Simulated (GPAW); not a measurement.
# FeO (I4/mmm) in GPAW: reference runs

Aim: a first look at FeO with PBEsol, on the cell as given.

Everything below comes from runs of GPAW 26.7.0. Logs are shortened: lines on timing, memory, paths and dates and some standing lists are left out, and cuts for length are marked. The log counts tension as positive stress, the text compression.

**1. The structure**

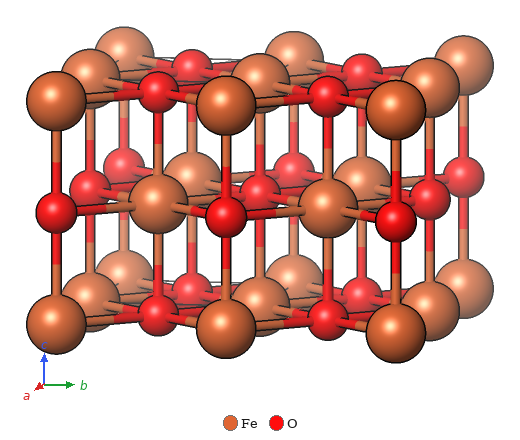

The structure, seen slightly off an axis (iron orange, oxygen red).

The cell comes from a database or a generator and needn't be the stable form of this composition.

**2. Single point, PBEsol, collinear spin, ferromagnetic start**

Contents of run.py:

```python
from ase import Atoms
from ase.dft.bandgap import bandgap
from ase.io import write
from ase.units import Bohr, GPa
from gpaw import GPAW, PW, setup_paths
from gpaw.elf import elf_from_dft_calculation

setup_paths.insert(0, '.')

atoms = Atoms(['Fe', 'O'],
              cell=[[-1.602103413, 1.602103413, 2.08339225],
                    [1.602103413, -1.602103413, 2.08339225],
                    [1.602103413, 1.602103413, -2.08339225]],
              scaled_positions=[[0.0, 0.0, 0.0],
                                [0.5, 0.5, 0.0]],
              pbc=True)
atoms.set_initial_magnetic_moments([3.0, 0.0])

calc = GPAW(mode=PW(800),
            xc='PBEsol',
            kpts={'size': (12, 12, 12), 'gamma': True},
            occupations={'name': 'fermi-dirac', 'width': 0.05},
            nbands=17,
            convergence={'density': 1e-05, 'energy': 1e-05},
            maxiter=150,
            txt='gpaw.txt')
atoms.calc = calc
energy = atoms.get_potential_energy()
forces = atoms.get_forces()
stress = atoms.get_stress()
calc.write('gs.gpw')
write('result.traj', atoms)
print(f'Energy: {energy:.6f} eV')
print('Forces (eV/A):')
print(forces.round(4))
print('Stress (GPa):', (stress / GPa).round(3))
print('Moments:', calc.get_magnetic_moments().round(3))
print('Fermi level:', round(calc.get_fermi_level(), 4), 'eV')
print(f'Gap: {bandgap(calc)[0]:.4f} eV, direct: {bandgap(calc, direct=True)[0]:.4f} eV')

# fields on the real-space grid
write('density.cube', atoms, data=calc.get_pseudo_density() * Bohr**3)
write('potential.cube', atoms, data=calc.get_electrostatic_potential())
write('spin.cube', atoms, data=(calc.get_pseudo_density(spin=0) - calc.get_pseudo_density(spin=1)) * Bohr**3)
write('elf.cube', atoms, data=elf_from_dft_calculation(calc).data)
```

Potentials or basis: PAW data sets generated in the run's folder for this functional, pw.

Launch:

```console
> gpaw-setup -f PBEsol Fe O
> OMP_NUM_THREADS=1 python run.py
```

gpaw.txt:

```text
__  _  _
 | _ |_)|_||  |
 |__||  | ||/\| - 26.7.0

Input parameters:
  mode=PW(ecut=800.0),
  convergence={'density': 1e-05, 'energy': 1e-05},
  kpts=MonkhorstPack(size=(12, 12, 12), gamma=True),
  maxiter=150,
  nbands=17,
  occupations=Occupations(name='fermi-dirac', width=0.05),
  xc=XC(name='PBEsol')

Diagonalizing LCAO Hamiltonian
Converting LCAO to pw mode

       O

       Fe

Atoms  # Å, Bohr magnetons
|   | symbol |        x |        y |        z |    initial magnetic moments |
|---|--------|----------|----------|----------|-----------------------------|
| 0 |     Fe | 0.000000 | 0.000000 | 0.000000 | ( 0.0000,  0.0000,  3.0000) |
| 1 |      O | 0.000000 | 0.000000 | 2.083392 | ( 0.0000,  0.0000,  0.0000) |

Unit cell  # Å
| periodic |         x |         y |         z |  lengths |     angles |
|----------|-----------|-----------|-----------|----------|------------|
|      yes | -1.602103 |  1.602103 |  2.083392 | 3.077985 | 117.267883 |
|      yes |  1.602103 | -1.602103 |  2.083392 | 3.077985 | 117.267883 |
|      yes |  1.602103 |  1.602103 | -2.083392 | 3.077985 |  94.801117 |

Number of symmetries: 16
Symmetry operations  # r_c * U_cc + t_c -> r_c
|    | kind |            matrix            |
|----|------|------------------------------|
|  0 |  σ   |  1, 1, 1,  0, 0,-1,  0,-1, 0 |
|  1 |  C4  |  1, 1, 1,  0, 0,-1, -1, 0, 0 |
|  2 |  E   |  1, 0, 0,  0, 1, 0,  0, 0, 1 |
|  3 |  σ   |  1, 0, 0,  0, 1, 0, -1,-1,-1 |
|  4 |  σ   |  0, 1, 0,  1, 0, 0,  0, 0, 1 |
|  5 |  C2  |  0, 1, 0,  1, 0, 0, -1,-1,-1 |
|  6 |  C2  |  0, 0, 1, -1,-1,-1,  1, 0, 0 |
|  7 |  S4  |  0, 0, 1, -1,-1,-1,  0, 1, 0 |
|  8 |  C4  |  0, 0,-1,  1, 1, 1,  0,-1, 0 |
|  9 |  σ   |  0, 0,-1,  1, 1, 1, -1, 0, 0 |
| 10 |  σ   |  0,-1, 0, -1, 0, 0,  1, 1, 1 |
| 11 |  C2  |  0,-1, 0, -1, 0, 0,  0, 0,-1 |
| 12 |  C2  | -1, 0, 0,  0,-1, 0,  1, 1, 1 |
| 13 |  i   | -1, 0, 0,  0,-1, 0,  0, 0,-1 |
| 14 |  S4  | -1,-1,-1,  0, 0, 1,  1, 0, 0 |
| 15 |  C2  | -1,-1,-1,  0, 0, 1,  0, 1, 0 |

BZ-sampling:
  Number of BZ points: 1728
  Number of IBZ points: 163

  Monkhorst-Pack size: [12, 12, 12]
  Monkhorst-Pack shift: [0.041666666666666664, 0.041666666666666664, 0.041666666666666664]

K-points  # in reciprocal-cell coordinates
|     |                                coordinates |     weight |
|-----|--------------------------------------------|------------|
|   0 | ( -0.00000000,  -0.00000000,  -0.00000000) | 0.00057870 |
|   1 | (  0.08333333,  -0.08333333,  -0.00000000) | 0.00231481 |
|   2 | (  0.08333333,  -0.08333333,   0.08333333) | 0.00231481 |
|   3 | (  0.08333333,  -0.00000000,  -0.00000000) | 0.00462963 |
|   4 | (  0.08333333,   0.08333333,  -0.08333333) | 0.00115741 |
|   5 | (  0.16666667,  -0.16666667,  -0.00000000) | 0.00231481 |
|   6 | (  0.16666667,  -0.16666667,   0.08333333) | 0.00462963 |
|   7 | (  0.16666667,  -0.16666667,   0.16666667) | 0.00231481 |
|   8 | (  0.16666667,  -0.08333333,  -0.00000000) | 0.00925926 |
|   9 | (  0.16666667,  -0.08333333,   0.08333333) | 0.00462963 |
| ... |                                            |            |
| 162 | (  0.50000000,   0.50000000,   0.50000000) | 0.00057870 |

Plane wave coefficients: 1121
Cutoff: 800.0 eV

Spin-components: 2 (collinear spins)
Bands:           17
Projectors:      11
Spin-degeneracy: 1
Datatype:        complex128

Parallelization:
  kpt:    1
  domain: 1
  band:   1

Density:
  Valence electrons: 14.0
  Components: 2
  Grid points: [21 21 21]
  Charge: 0.0  # |e|

Potential:
  Grid points: [21 21 21]

species:
  Fe:
    name:    Iron
    Z:       26.0
    valence: 8
    core:    18
    charge:  0.0  # [|e|]
    compensation charges:
      type: gauss
      rc: 0.33  # [Å]
      lmax: 2
    cutoffs:
      filter: 2.06  # [Å]
      core: 2.67  # [Å]
    projectors
    | kind |    occ | energy [eV] | rcut [Å] |
    |------|--------|-------------|----------|
    |   4s |  2.000 |      -5.310 |    1.164 |
    |   4p |  0.000 |      -1.300 |    1.058 |
    |   3d |  6.000 |      -7.529 |    1.058 |
    |    s |        |      21.902 |    1.164 |
    |    p |        |      25.911 |    1.058 |
    |    d |        |      19.682 |    1.058 |

    Using partial waves for Fe as LCAO basis

  O:
    name:    Oxygen
    Z:       8.0
    valence: 6
    core:    2
    charge:  0.0  # [|e|]
    compensation charges:
      type: gauss
      rc: 0.21  # [Å]
      lmax: 2
    cutoffs:
      filter: 1.17  # [Å]
      core: 0.83  # [Å]
    projectors
    | kind |    occ | energy [eV] | rcut [Å] |
    |------|--------|-------------|----------|
    |   2s |  2.000 |     -23.808 |    0.688 |
    |   2p |  4.000 |      -8.972 |    0.598 |
    |    s |        |       3.404 |    0.688 |
    |    p |        |      18.239 |    0.598 |
    |    d |        |       0.000 |    0.619 |

    Using partial waves for O as LCAO basis

Reference energy: -36621.116537  # eV

eigensolver:
  PPCG
  Converge bands: occupied
  niter=2

density mixing:
  MSR1-Mixer
  Pratt-step length: 0.05
  Maximum mixing coefficient: 0.75
  Old densities: 10
  SVD Regularization: 0.005
  Good broyden scale: 1.0
  Trust region scale: 1.0
  Backstep threshold: 4.0
  History deletion threshold: 6.0
  Fourier metric: weight=20.0, sigma=0.015

occupation numbers:
  Fermi-Dirac:
    width: 0.0500  # eV

poisson solver:
  ecut: 6400.0  # eV

xc functional:
  name: PBEsol with 2 nearest neighbor stencil

convergence criteria:
- Maximum integral of absolute [dens]ity change: 1e-05 electrons / valence electron
- Maximum [total energy] change in last 3 cyles: 1e-05 eV / valence electron
- Maximum integral of absolute [eigenst]ate change: 4e-08 eV^2 / valence electron
maximum number of iterations: 150

SCF iterations
|iter     | |      energy | eigst |  dens |  magmom |
|---------|-|-------------|-------|-------|---------|
|iter:   1| |  -17.134579 | -0.12 |       |  +3.0023|
|iter:   2| |  -16.926170 | -2.05 | -0.74 |  +3.0522|
|iter:   3| |  -16.642217 | -1.85 | -0.78 |  +3.5778|
|iter:   4| |  -16.686333 | -2.68 | -1.26 |  +3.8523|
|iter:   5| |  -16.698441 | -3.56 | -1.65 |  +3.9993|
|iter:   6| |  -16.697037 | -4.06 | -2.20 |  +4.0066|
|iter:   7| |  -16.697297 | -4.86 | -2.53 |  +4.0026|
|iter:   8| |  -16.697325 | -5.71 | -3.14 |  +4.0021|
|iter:   9| |  -16.697327c| -6.65 | -3.57 |  +4.0012|
|iter:  10| |  -16.697327c| -7.60c| -4.44 |  +4.0014|
|iter:  11| |  -16.697327c| -8.23c| -4.87 |  +4.0014|
|iter:  12| |  -16.697327c| -8.69c| -5.81c|  +4.0014|

Converged in 12 steps
Energy contributions relative to reference atoms: (reference = -36621.116537)

Energy contributions:
  Kinetic:          20.606096
  Coulomb:         -18.829020
  Zero:              0.251602
  External:          0.000000
  Xc:              -18.719575
  Entropy:          -0.012860
  Spinorbit:         0.000000
  ----------------------------
  Free energy:     -16.703757
  Extrapolated:    -16.697327

dipole moment: (-8.360715, -8.360715, 0.833117)  # |e|*Ang

Total magnetic moment: (0.000000, 0.000000, 4.001444)

Local magnetic moments
|        x |        y |        z |
|----------|----------|----------|
| 0.000000 | 0.000000 | 3.533009 |  # Fe   0
| 0.000000 | 0.000000 | 0.229986 |  # O    1

Fermi level: 8.255
Eigenvalues  # (at kpt = [-0.000, -0.000, -0.000])
| band index |      eig [eV] | occ [0-1] |      eig [eV] | occ [0-1] |
|------------|---------------|-----------|---------------|-----------|
|          0 |       -12.063 |     1.000 |       -11.528 |     1.000 |
|          1 |         4.332 |     1.000 |         4.834 |     1.000 |
|          2 |         4.346 |     1.000 |         5.156 |     1.000 |
|          3 |         4.346 |     1.000 |         5.156 |     1.000 |
|          4 |         4.495 |     1.000 |         7.505 |     1.000 |
|          5 |         4.565 |     1.000 |         7.505 |     1.000 |
[... 9 lines left out ...]
|         15 |        26.441 |     0.000 |        28.030 |     0.000 |
|         16 |        29.346 |     0.000 |        30.517 |     0.000 |

No gap
No difference between direct/indirect transitions

Forces  # eV/Ang
|        x |        y |        z |
|----------|----------|----------|
| -0.00000 | -0.00000 |  0.00000 |  # Fe   0
|  0.00000 |  0.00000 | -0.00000 |  # O    1

Stress tensor  # eV/Ang^3
|        x |        y |        z |
|----------|----------|----------|
| 0.103763 | 0.000000 | 0.000000 |
| 0.000000 | 0.103763 | 0.000000 |
| 0.000000 | 0.000000 | 0.074456 |

# Writing to gs.gpw (mode='')
```

It took 2.2 min on 1 thread of Arm Neoverse V2, shared host; peak memory 0.29 GiB.

Results:

* Free energy: -16.7038 eV
* Pressure: -15.1 GPa
* Band gap on the k mesh: none (metal or under the smearing width)
* Net moment: 4.00 μB per cell
* Site moments: Fe +3.53; O +0.23 μB

Levels at points of the mesh, in eV from the Fermi level:
Spin up:
```csv
k point,band 5,band 6,band 7,band 8,band 9,band 10,band 11,band 12,band 13
"(0.00, 0.00, 0.00)",-3.76,-3.69,-3.69,-3.62,-3.60,-0.34,14.94,16.26,16.26
"(0.50, 0.00, 0.50)",-3.10,-3.02,-2.51,-0.83,-0.20,3.58,7.69,10.90,12.84
"(0.50, 0.50, 0.00)",-4.53,-3.36,-2.88,-2.85,-2.78,4.59,7.69,10.61,13.34
"(0.50, 0.50, 0.50)",-4.61,-3.27,-2.84,-2.84,-2.75,4.70,8.75,9.57,13.02
```
Spin down:
| k point | band 1 | band 2 | band 3 | band 4 | band 5 | band 6 | band 7 | band 8 | band 9 | band 10 |
| --- | --- | --- | --- | --- | --- | --- | --- | --- | --- | --- |
| (0.00, 0.00, 0.00) | -19.78 | -3.42 | -3.10 | -3.10 | -0.75 | -0.75 | -0.45 | -0.37 | 0.03 | 1.00 |
| (0.50, 0.00, 0.50) | -18.72 | -7.71 | -5.05 | -4.88 | 0.27 | 0.53 | 0.64 | 2.22 | 2.82 | 4.09 |
| (0.50, 0.50, 0.00) | -18.73 | -6.72 | -4.51 | -3.95 | -1.89 | 0.53 | 0.56 | 0.81 | 1.03 | 5.94 |
| (0.50, 0.50, 0.50) | -18.58 | -6.54 | -4.48 | -4.48 | -2.00 | 0.72 | 0.74 | 0.74 | 1.06 | 6.05 |

Axes a, b and c in the maps are those of the conventional cell.

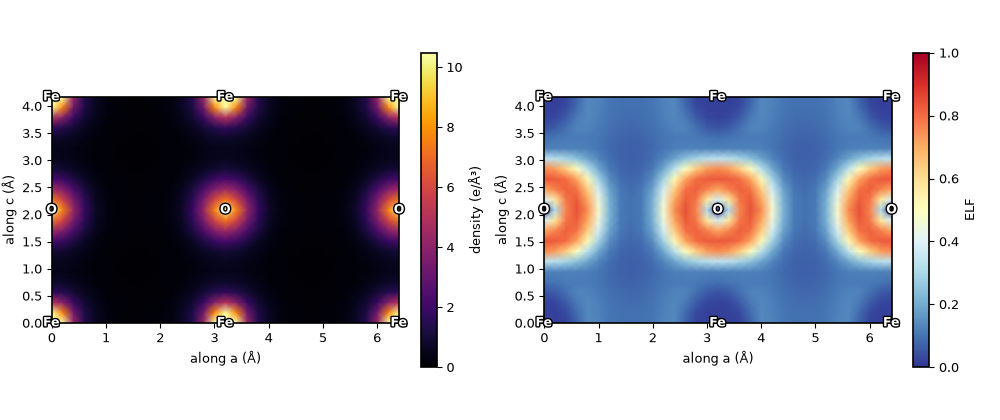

Density (left) and ELF (right) in the ac plane at y = 0.000 (fractional), which holds Fe and O. Only atoms in the plane are labelled; the density scale stops at 10.48 e/Å³. Both are smooth PAW fields of the valence electrons: close to the nuclei they are not physical.

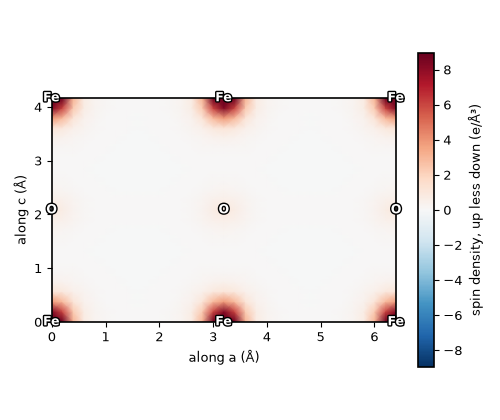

Spin density in the ac plane at y = 0.000 (fractional), which holds Fe and O.

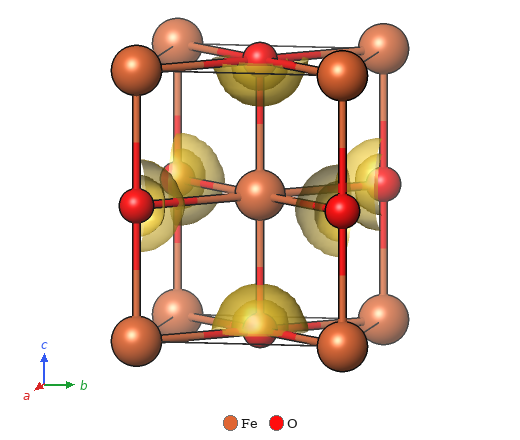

Surface of ELF = 0.79, just under the lower of the main maxima, in one cell; it is cut at the cell's faces.

The highest ELF values outside the cores: 0.85 in the shell around O, 0.6 Å from O.

Caveat: so large a pressure means that the cell lies far from this level's equilibrium, or that cutoff or potentials fall short; a cell with one magnetic atom can't hold antiferromagnetic order, which such compounds often take; semilocal functionals often make such compounds metallic where correlation or magnetic order opens a gap, which also shifts bond lengths. With open d or f shells a metallic result of PBEsol can be an artefact of self-interaction; +U or a hybrid may open a gap.
